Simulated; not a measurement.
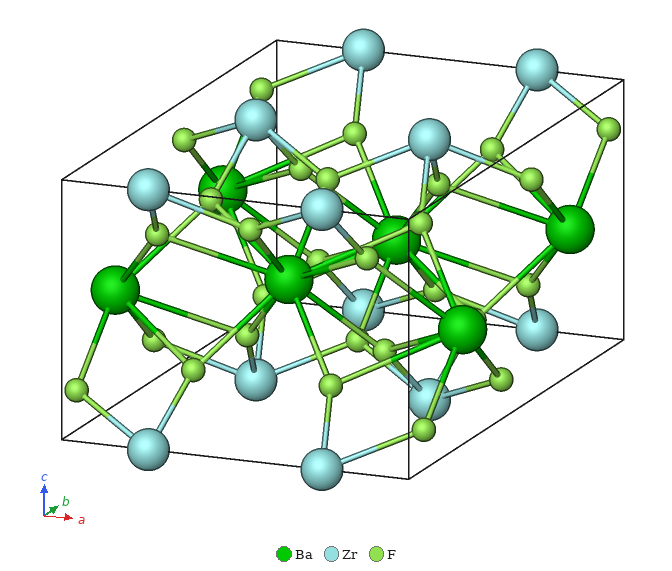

Structure drawing (ball-and-stick), viewed slightly off an axis. The conventional unit cell is drawn as a box.

The box has a = 7.673 Å, b = 11.346 Å, c = 5.505 Å, α = 90.00°, β = 90.00°, γ = 90.00°.

The bonds drawn are Ba–F up to 3.39 Å, F–Zr up to 2.53 Å (cut-off distances).

The composition is BaZrF6.

State the lattice type.

Answer. Base-centred orthorhombic.

What is Ba bonded to?

Answer. Ten F at about 2.6 to 2.9 Å. Some metal-metal contacts may not be counted.

How far does the bonding extend?

Answer. With all bonds counted the structure is a three-dimensional framework. Leaving out the bonds to Ba, what remains is ZrF6 chains along [100].

Shown is a measured structure from the Crystallography Open Database, scaled to 99.7 % of the listed volume, as it stood before any relaxation. It was the input of a calculation with the program.

At this level of theory the cell isn't at rest (compressed, at 5 GPa), so its distances can differ from those at equilibrium, the more so the softer the solid.

Timing: the run behind this (16 atoms in its input) took 83 s on one thread (processor not recorded). The program was a development build.
